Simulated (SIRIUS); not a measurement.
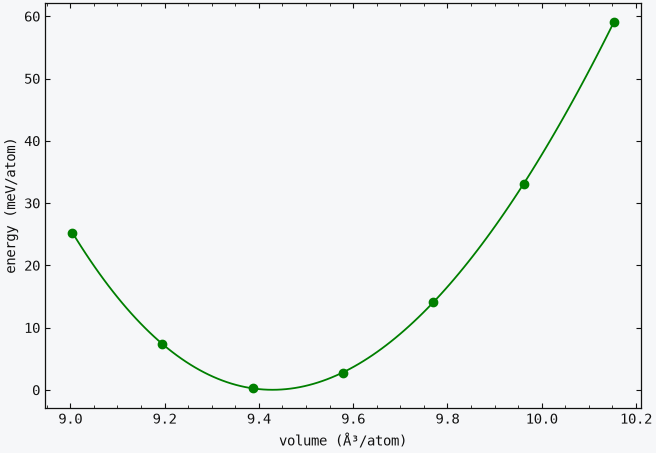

The picture above shows the energy against volume.

Computed with SIRIUS 7.12.0: all-electron LAPW DFT, no spin polarisation; energies at scaled volumes of the given cell, shape and fractions fixed, counted from the fit's minimum, third-order Birch-Murnaghan fit. Level: PBEsol.

Question: For which of these solids was it computed?
A. Na₂Te, Fm-3m (No. 225)
B. WN₂, P-6m2 (No. 187)
C. RbCl, Fm-3m (No. 225)

Answer: B, WN₂: energy from 0.23 meV/atom to 59.13 meV/atom, V0 9.429 Å³/atom, B0 389 GPa. The others give: Na₂Te, energy from 0.16 meV/atom to 13.93 meV/atom, V0 31.71 Å³/atom, B0 20.9 GPa; RbCl, energy from 0.03 meV/atom to 6.76 meV/atom, V0 35.01 Å³/atom, B0 16.3 GPa.

For WN₂, limits of the calculation: the atomic fractions, and in a volume scan the shape, are frozen while scaling, which makes layered, chain and framework solids too stiff.

Timing: 3 timed runs behind this (PBEsol equation of state; inputs of 2 to 3 atoms) needed 6.5 to 38 min of wall time each, on 1 to 2 threads of Arm Neoverse V1. The hosts were shared with other jobs, which can slow a run.
